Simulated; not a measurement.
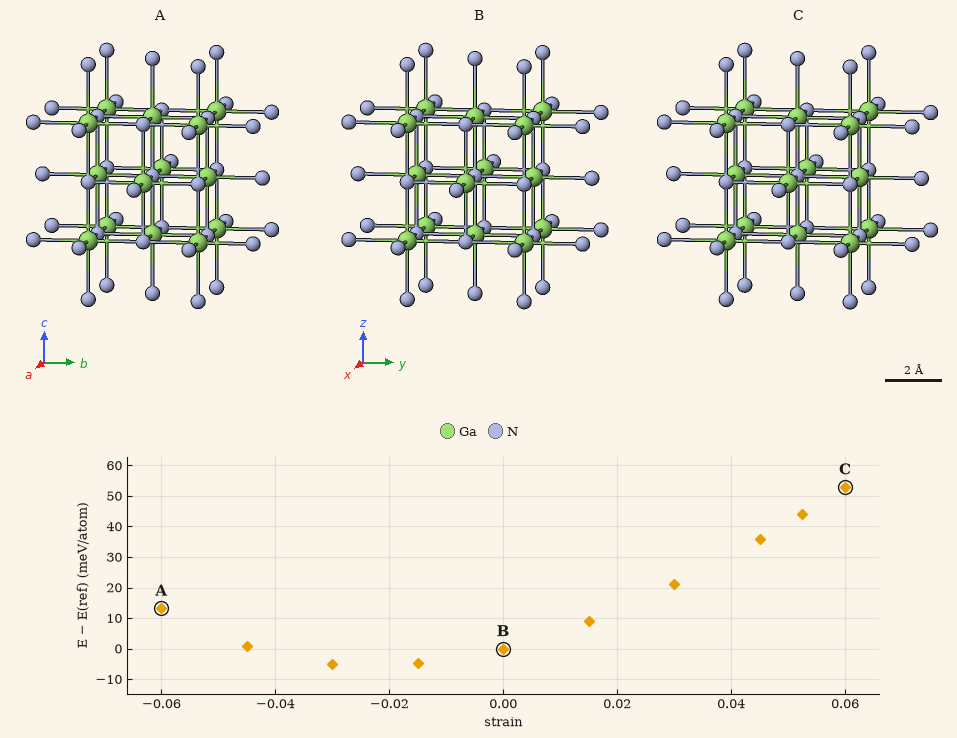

Energy scan for solid GaN (Fm-3m), in which the cell is strained along y alone, with the atoms kept at their fractional coordinates. x, y and z are the Cartesian axes of the input. The lettered frames are marked on the plot. The picture is a ball-and-stick view of the conventional cell (4 times the calculation's cell), seen along the a axis, with a slight tilt. Lengths and directions refer to the drawn axes.

Method: DFT PBEsol, scalar-relativistic, plane waves, PAW. Settings: plane-wave cutoff 420 eV; k-point mesh 14 × 14 × 14; occupations gaussian; smearing width 0.03 eV; no spin polarisation. Energies (free energies at the smearing named) are counted from the cell as listed in its source, which wasn't relaxed.

Question: What does the scan show?

Answer: The lowest computed point lies at the strain −0.03 (−5.0 meV/atom). The end points stand at 13.2 meV/atom (−0.06) and 53.0 meV/atom (0.06). The unrelaxed reference is under a pressure of −7.7 GPa, which tilts the curve. The distortion takes the space group from Fm-3m to I4/mmm. At the strain −0.06 the cell of the drawing goes b 4.270 → 4.014 Å. The band gap on the mesh, 0.33 eV in the reference, closes at 0.045, 0.0525, 0.06.

The computed points:

```csv
strain,E − E(ref) (meV/atom)
−0.0600,13.2
−0.0450,0.7
−0.0300,−5.0
−0.0150,−4.9
0.0000,0.0
0.0150,8.9
0.0300,21.1
0.0450,35.9
0.0525,44.2
0.0600,53.0
```

Timing: 10 of the runs behind this (PBEsol single point; inputs of 2 atoms) took 1.4 to 2.2 s of wall time each (median 1.9 s), on one thread (processor not recorded). Launch command: `dft run input.yaml --threads 1 --pin off --max-ram 1228MiB --backend cpu --events-out ev --progress --plain --runs-dir out`. The program was a development build.
